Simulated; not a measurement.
## From Al to Mg

System: Al (1 atom in the cell).
Method of run 1: DFT PBEsol, scalar-relativistic, plane waves, PAW, no spin polarisation.
System of run 2: Mg (Fm-3m, 1 atom in the cell).

On run 1: The structure derives from a Materials Project entry. On run 2: The structure was made by swapping elements on the sites of another compound; it need not be a known phase. It belongs to a series of runs on one base structure; here: Al -> Mg on all its sites, cell and atoms relaxed. Text and figures count atoms from 1; the logs count them from 0 in places.

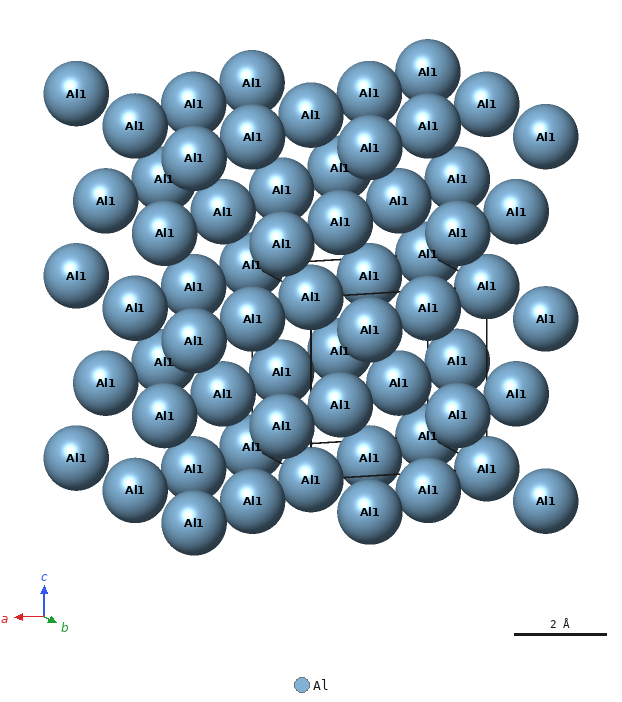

Fig. 1: The structure as given in the input (spheres-only view of the cell 4 times as large as that of the calculation, set on its symmetry axes, repeated 2 × 2 × 2, seen at an oblique angle; atoms are numbered from 1 in the order of the input).

The input, run 1:
```yaml
crystal:
  lattice:
    - [0.0, 2.0194648466, 2.0194648466]
    - [2.0194648466, 0.0, 2.0194648466]
    - [2.0194648466, 2.0194648466, 0.0]
  atoms:
    - { symbol: Al, position: [0.0, 0.0, 0.0] }
basis:
  ecutwfc: 420
kpoints:
  mp_grid: { grid: [18, 18, 18] }
hamiltonian:
  xc: pbesol
scf:
  occupations: { method: gaussian, width: 0.1 }
output:
  forces: true
  stress: true
  eigenvalues: true
relax:
  adjacent_minimum: "off"
  f_tol: 0.005
  max_steps: 80
  cell: { stress_tol: 0.05 }
```

Launched with:
```bash
dft run input.yaml --threads 1 --pin off --max-ram 2560MiB --backend cpu --events-out ev --progress --plain --runs-dir out
```

Hardware: 1 thread of Intel Xeon @ 2.50GHz (Skylake/Cascade Lake), 128 GiB of memory available, shared host.

Output, shortened to warnings, some set-up lines, iterations and results (run 1):
```
Basis set: ecut = 420 eV, 331 PW (Γ), exchange–correlation on 40×40×40 points (8 copies of the dense FFT grid, shifted against one another)
Symmetry: 48 space group operations
k-points: 195 of 5832
Initial density: superposition of atomic densities (neutral atoms: chi_scale 0, normalization atom), corrected by the library's trained network
[...]
SCF iter   1: F=—  HF=-524.545517 eV  |F-HF|=—  |Δ(HF+E_count)|=         —  Δρ=6.63e-4  dr2=2.82e-5  ethr=1.77e-3  ⟨swp⟩=4.7  Hψ=10053  notcnv=0
SCF iter   2: F=—  HF=-524.545543 eV  |F-HF|=—  |Δ(HF+E_count)|=   2.54e-5  Δρ=3.36e-4  dr2=7.14e-6  ethr=9.41e-7  ⟨swp⟩=2.0  Hψ=2957  notcnv=0
SCF iter   3: F=-524.545549 eV  HF=-524.545549 eV  |F-HF|=2.04e-8  |Δ(HF+E_count)|=   5.90e-6  Δρ=1.77e-5  dr2=5.71e-8  ethr=2.38e-7  ⟨swp⟩=1.0  Hψ=1077  notcnv=0
SCF iter   4: F=-524.545549 eV  HF=-524.545549 eV  |F-HF|=2.73e-9  |Δ(HF+E_count)|=   1.66e-8  Δρ=6.72e-6  dr2=8.02e-9  ethr=1.90e-9  ⟨swp⟩=1.1  Hψ=1092  notcnv=0
SCF iter   5: F=-524.545549 eV  HF=-524.545549 eV  |F-HF|=1.64e-11  |Δ(HF+E_count)|=   2.50e-9  Δρ=4.78e-7  dr2=4.20e-11  ethr=2.67e-10  ⟨swp⟩=1.0  Hψ=1077  notcnv=0
[... 13 lines ...]
SCF iter   1: F=—  HF=-524.546797 eV  |F-HF|=—  |Δ(HF+E_count)|=         —  Δρ=1.30e-5  dr2=2.54e-9  ethr=2.77e-9  ⟨swp⟩=3.3  Hψ=13731  notcnv=0
SCF iter   2: F=—  HF=-524.546812 eV  |F-HF|=—  |Δ(HF+E_count)|=   1.49e-5  Δρ=6.54e-6  dr2=6.33e-10  ethr=8.45e-11  ⟨swp⟩=2.0  Hψ=1462  notcnv=0
SCF iter   3: F=-524.546812 eV  HF=-524.546812 eV  |F-HF|=1.48e-12  |Δ(HF+E_count)|=   1.85e-9  Δρ=2.19e-7  dr2=5.24e-12  ethr=1.00e-12  ⟨swp⟩=3.4  Hψ=4643  notcnv=0
SCF 4 converged in 3 iterations: F = -524.546812 eV  dr2 = 5.24e-12
relax step   4: F+E_penalty+E_count = -524.54681173 eV  Δ(F+E_penalty+E_count) = +1.058e-4 eV  max|allowed force component| = 0.000e0 eV/Å  Δτ_max = 0.0000 Å  P = -0.017 GPa  …
basis re-selected at this cell: Δ(F+E_penalty+E_count) = +1.058e-4 eV, ΔP = -0.012 GPa vs the last step (what re-selecting the basis moved, of the pressure what is left beyond the Pulay correction that the steps carried, after the strain that the cell walked since its last selection, with what the …
SCF converged after 3 iterations
Free energy (F): -524.546812 eV
Harris-Foulkes:  -524.546812 eV  (|F-HF|=1.48e-12)
Internal energy: -524.543826 eV  (E = F + TS)
E sigma→0 (E₀):  -524.545319 eV
Entropy (-TS):   -0.002986 eV (-2.986 meV/atom)
Fermi energy:    8.075459 eV
--- Per-component energies (eV) ---
  E_band       = 10.841885
  E_kinetic    = 23.122909
  E_local      = 10.061511  (includes V_loc(G=0)·N_el)
  E_nonlocal   = 10.394155
  E_hartree    = 0.107148
  E_xc         = -39.522834
  E_vxc        = -29.312170  (∫ρ·V_xc dr)
  E_paw        = -454.737631  (= ΣΔE_a)
  E_vpaw       = -3.638814  (= ΣTr[D̂ρ^β])
  E_aug_tail   = -0.000003  (compensation charges beyond the density's cutoff)
  E_ewald      = -73.988219
  E_core_change = 0.019139  (= ΣΔE_core)
  E_smearing   = -0.002986  (= −TS)
  E_closure    = 0.000000  (closes the sum)
  Σ components = -524.546812   (vs F -524.546812, Δ=0.00e0)
--- Forces (eV/Å), atoms counted from 1 ---
  atom   1  Al    -0.00000000    -0.00000000    -0.00000000
  max |Σ_I F_I| component: 7.19e-33 eV/Å
--- Stress (GPa, compression-positive) ---
       -0.016828       0.000000       0.000000
        0.000000      -0.016828       0.000000
        0.000000       0.000000      -0.016828
  P = ⅓ Tr σ = -0.0168 GPa (-0.168 kbar)
--- Relaxed structure (3 steps of the walk, 3 accepted, 1 SCFs on fresh bases) ---
  F+E_penalty+E_count = -524.54681173 eV   max|allowed force component| = 0.000e0 eV/Å   (the final SCF, on the basis selected at the relaxed cell)
  cell:  # Å, volume = 16.1854 Å³
    - [4.0762976263164716e-34, 2.007696300110763, 2.007696300110763]
    - [2.007696300110763, 1.0445512667435958e-33, 2.007696300110763]
    - [2.007696300110763, 2.007696300110763, 2.5476860164477963e-35]
  atoms:
    - { symbol: Al, position: [0.0, 0.0, 0.0] }
```

The input of run 2 differs as follows (lines with − go, lines with + come):
```diff
-    - [0.0, 2.0194648466, 2.0194648466]
-    - [2.0194648466, 0.0, 2.0194648466]
-    - [2.0194648466, 2.0194648466, 0.0]
+    - [0.0, 2.2248575225, 2.2248575225]
+    - [2.2248575225, 0.0, 2.2248575225]
+    - [2.2248575225, 2.2248575225, 0.0]
-    - { symbol: Al, position: [0.0, 0.0, 0.0] }
+    - { symbol: Mg, position: [0.0, 0.0, 0.0] }
-  mp_grid: { grid: [18, 18, 18] }
+  mp_grid: { grid: [16, 16, 16] }
-  f_tol: 0.005
-  max_steps: 80
-  cell: { stress_tol: 0.05 }
+  f_tol: 0.01
+  max_steps: 60
+  cell: { stress_tol: 0.1 }
```

What does this change do to the results?

The total energies belong to different systems, so their difference says nothing on which is more stable or more accurate. The volume per atom goes from 16.19 to 22.68 Å³. The number of SCF iterations is the same. The irreducible k-points go from 195 to 145.

Output, shortened to warnings, some set-up lines, iterations and results (run 2):
```
Basis set: ecut = 420 eV, 411 PW (Γ), exchange–correlation on 48×48×48 points (8 copies of the dense FFT grid, shifted against one another)
Symmetry: 48 space group operations
k-points: 145 of 4096
Initial density: superposition of atomic densities (neutral atoms: chi_scale 0, normalization atom), corrected by the library's trained network
[...]
SCF iter   1: F=—  HF=-1912.035536 eV  |F-HF|=—  |Δ(HF+E_count)|=         —  Δρ=2.15e-3  dr2=4.04e-4  ethr=1.77e-3  ⟨swp⟩=5.3  Hψ=9087  notcnv=0
SCF iter   2: F=—  HF=-1912.035069 eV  |F-HF|=—  |Δ(HF+E_count)|=   4.67e-4  Δρ=5.65e-4  dr2=2.88e-5  ethr=4.04e-6  ⟨swp⟩=2.1  Hψ=3161  notcnv=0
SCF iter   3: F=—  HF=-1912.035049 eV  |F-HF|=—  |Δ(HF+E_count)|=   1.97e-5  Δρ=9.29e-5  dr2=6.99e-7  ethr=2.88e-7  ⟨swp⟩=2.0  Hψ=2026  notcnv=0
SCF iter   4: F=-1912.035050 eV  HF=-1912.035050 eV  |F-HF|=7.89e-9  |Δ(HF+E_count)|=   1.10e-6  Δρ=1.39e-5  dr2=2.25e-8  ethr=6.99e-9  ⟨swp⟩=3.0  Hψ=2029  notcnv=0
SCF iter   5: F=-1912.035050 eV  HF=-1912.035050 eV  |F-HF|=4.63e-10  |Δ(HF+E_count)|=  2.63e-10  Δρ=2.30e-6  dr2=7.79e-10  ethr=2.25e-10  ⟨swp⟩=2.0  Hψ=1900  notcnv=0
[... 13 lines ...]
SCF iter   1: F=—  HF=-1912.037322 eV  |F-HF|=—  |Δ(HF+E_count)|=         —  Δρ=4.03e-5  dr2=8.17e-9  ethr=1.54e-8  ⟨swp⟩=3.6  Hψ=12925  notcnv=0
SCF iter   2: F=—  HF=-1912.037319 eV  |F-HF|=—  |Δ(HF+E_count)|=   2.31e-6  Δρ=2.01e-5  dr2=1.96e-9  ethr=8.17e-11  ⟨swp⟩=1.7  Hψ=1588  notcnv=0
SCF iter   3: F=-1912.037319 eV  HF=-1912.037319 eV  |F-HF|=7.56e-10  |Δ(HF+E_count)|=   3.39e-7  Δρ=9.85e-7  dr2=1.17e-11  ethr=1.00e-12  ⟨swp⟩=4.3  Hψ=5563  notcnv=0
SCF 4 converged in 3 iterations: F = -1912.037319 eV  dr2 = 1.17e-11
relax step   4: F+E_penalty+E_count = -1912.03731909 eV  Δ(F+E_penalty+E_count) = -9.234e-6 eV  max|allowed force component| = 0.000e0 eV/Å  Δτ_max = 0.0000 Å  P = +0.009 GPa …
basis re-selected at this cell: Δ(F+E_penalty+E_count) = -9.234e-6 eV, ΔP = -0.000 GPa vs the last step (what re-selecting the basis moved, of the pressure what is left beyond the Pulay correction that the steps carried, after the strain that the cell walked since its last selection, with what the …
SCF converged after 3 iterations
Free energy (F): -1912.037319 eV
Harris-Foulkes:  -1912.037319 eV  (|F-HF|=7.56e-10)
Internal energy: -1912.034475 eV  (E = F + TS)
E sigma→0 (E₀):  -1912.035897 eV
Entropy (-TS):   -0.002844 eV (-2.844 meV/atom)
Fermi energy:    5.684649 eV
--- Per-component energies (eV) ---
  E_band       = -355.085312
  E_kinetic    = 74.939498
  E_local      = -1615.589214  (includes V_loc(G=0)·N_el)
  E_nonlocal   = 96.408004
  E_hartree    = 576.291846
  E_xc         = -28.151187
  E_vxc        = -36.498418  (∫ρ·V_xc dr)
  E_paw        = -281.295434  (= ΣΔE_a)
  E_vpaw       = -26.928996  (= ΣTr[D̂ρ^β])
  E_aug_tail   = -0.000002  (compensation charges beyond the density's cutoff)
  E_ewald      = -734.696847
  E_core_change = 0.058862  (= ΣΔE_core)
  E_smearing   = -0.002844  (= −TS)
  E_closure    = 0.000000  (closes the sum)
  Σ components = -1912.037319   (vs F -1912.037319, Δ=0.00e0)
--- Forces (eV/Å), atoms counted from 1 ---
  atom   1  Mg     0.00000000    -0.00000000     0.00000000
  max |Σ_I F_I| component: 4.60e-31 eV/Å
--- Stress (GPa, compression-positive) ---
        0.008902       0.000000       0.000000
        0.000000       0.008902       0.000000
        0.000000       0.000000       0.008902
  P = ⅓ Tr σ = 0.0089 GPa (0.089 kbar)
--- Relaxed structure (3 steps of the walk, 3 accepted, 1 SCFs on fresh bases) ---
  F+E_penalty+E_count = -1912.03731909 eV   max|allowed force component| = 0.000e0 eV/Å   (the final SCF, on the basis selected at the relaxed cell)
  cell:  # Å, volume = 22.6756 Å³
    - [-2.0381488131582358e-34, 2.246518026839755, 2.246518026839755]
    - [2.246518026839755, -9.171669659212062e-34, 2.246518026839755]
    - [2.246518026839755, 2.246518026839755, -3.0572232197373535e-34]
  atoms:
    - { symbol: Mg, position: [0.0, 0.0, 0.0] }
```

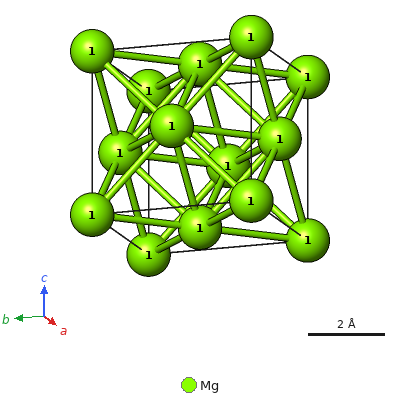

Fig. 2: The input structure of run 2 (ball-and-stick view of the cell 4 times as large as that of the calculation, set on its symmetry axes, seen at an oblique angle; atoms are numbered from 1 in the order of the input).

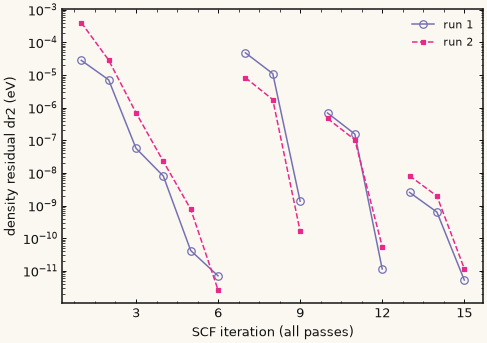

Fig. 3: Convergence of the two runs: density residual dr2 against the SCF iteration. A break in a curve parts two SCF passes. Run 1 takes 15 iterations in all, and run 2 takes 15.

The two runs side by side:

| quantity | run 1 | run 2 |
| --- | --- | --- |
| outcome | converged | converged |
| free energy per atom (eV) | −524.5468 | −1912.0373 |
| energy per atom, smearing taken to zero (eV) | −524.5453 | −1912.0359 |
| gap on the mesh (eV) | 0.00 | 0.00 |
| pressure (GPa) | −0.02 | 0.01 |
| volume per atom (Å³) | 16.19 | 22.68 |
| largest force (eV/Å) | 0.000 | 0.000 |
| SCF iterations | 15 | 15 |
| irreducible k-points | 195 | 145 |
| wall time (shared host) | 6.6 s | 8.3 s |
